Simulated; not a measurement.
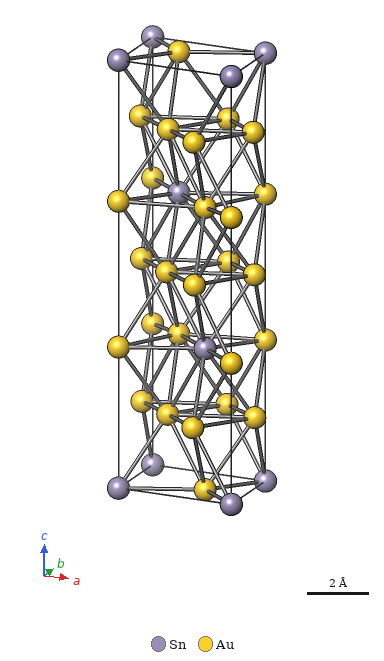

Lattice vibrations of crystalline SnAu5, space group R32 (No. 155), at the zone centre. Style: ball-and-stick. Shown: the conventional cell (3 times the calculation's cell), slightly off an axis. Lengths and directions refer to the drawn axes.

These are results of DFT LDA, scalar-relativistic, plane waves, PAW, not measurements. Set-up: plane-wave cutoff 420 eV; k-point mesh 12 × 12 × 12; occupations fermi dirac; smearing width 0.15 eV; no spin polarisation.

The frequencies depend somewhat on the k-mesh and the smearing.

**List the optical modes.**

The calculation's cell holds 6 atoms, so there are 15 optical modes, in 10 levels. The optical modes span 5E + 3A₂ + 2A₁. No level is unstable.

```tsv
level	symmetry	frequency (cm⁻¹)	activity
1	E	43	infrared- and Raman-active
2	A₂	60	infrared-active
3	E	62	infrared- and Raman-active
4	A₁	64	Raman-active
5	E	91	infrared- and Raman-active
6	E	108	infrared- and Raman-active
7	A₂	116	infrared-active
8	A₁	122	Raman-active
9	E	124	infrared- and Raman-active
10	A₂	148	infrared-active
```

In this calculation the crystal has no gap, so free carriers would screen its infrared response.

The modes drawn as arrows (one member of each degenerate set), 6 of the levels:

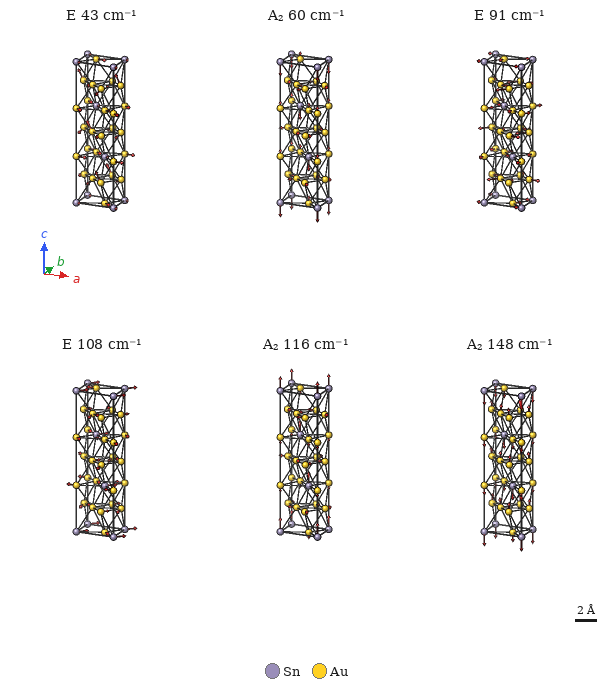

Time and hardware: the LDA phonon run behind this took 23 min on 4 threads of Intel Xeon 6975P-C (Granite Rapids), with a peak memory of 11 GiB. Command: `dft run input.yaml --threads 4 --pin off --max-ram 12288MiB --backend cpu --events-out ev --progress --plain --runs-dir out`. The host was shared with other jobs. The program was a development build.
